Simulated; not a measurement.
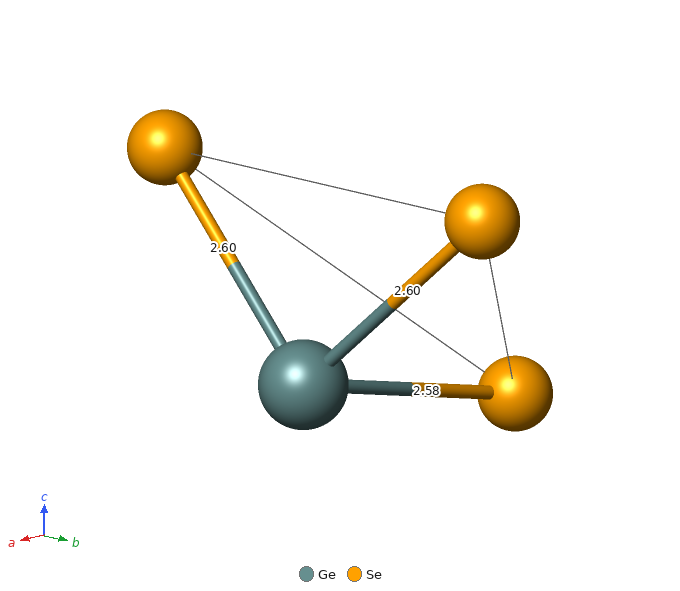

The GeSe3 unit about Ge in GeSe. Origin: a calculation's input that goes back to an entry of the Crystallography Open Database (an earlier step may have relaxed or displaced it).

GeSe, space group Pnma (No. 62), a = 10.962 Å, b = 3.877 Å, c = 4.429 Å, α = 90.00°, β = 90.00°, γ = 90.00°

| site | Wyckoff | x | y | z |
| --- | --- | --- | --- | --- |
| Ge | 4c | 0.3768 | 0.7500 | 0.6142 |
| Se | 4c | 0.1454 | 0.7500 | 0.5022 |

Give the distortion indices.

Answer. It is closest to the trigonal pyramid.

| measure | value |
| --- | --- |
| mean bond length | 2.596 Å |
| bond-length distortion index (Baur) | 0.003 |
| effective coordination number (Hoppe) | 3.00 |
| shape measure against the trigonal pyramid | 0.15 |
| shape measure against the trigonal plane | 9.45 |
| centre off the ligands' centroid by | 1.41 Å |

Timing: the PBE+D3(BJ) single point behind this (8 atoms in its input) took 29 s (wall time) on 2 threads of Arm Neoverse V1, with a peak memory of 0.84 GiB. The host was shared with other jobs. The program was a development build.
